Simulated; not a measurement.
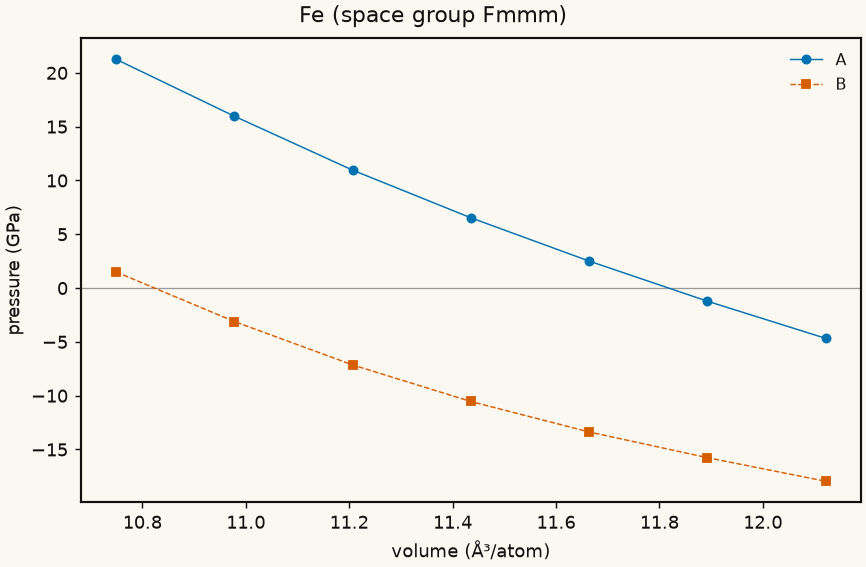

The figure shows the pressure against volume, with one curve for each functional, for Fe (space group Fmmm). The labels are replaced by letters. In alphabetical order the cases are: PBEsol; r2SCAN.

Method: all-electron LAPW DFT, collinear spins; energies at scaled volumes of the given cell, shape and fractions fixed, counted from the fit's minimum, third-order Birch-Murnaghan fit. All runs: collinear spin.

- k mesh: 13×13×13
- occupations: Fermi–Dirac
- smearing width: 0.05 eV
- potentials: all electron LAPW, scalar relativistic

Question: Which letter stands for which functional?

Answer: A: r2SCAN; B: PBEsol.

Caveats: the atomic fractions, and in a volume scan the shape, are frozen while scaling, which makes layered, chain and framework solids too stiff.

Wall times: PBEsol equation of state, 3.1 min; r2SCAN equation of state, 4.3 min. They ran on 2 threads of Arm Neoverse V2. The times give a sense of scale, and aren't a controlled comparison. The hosts were shared with other jobs. The program was a development build.
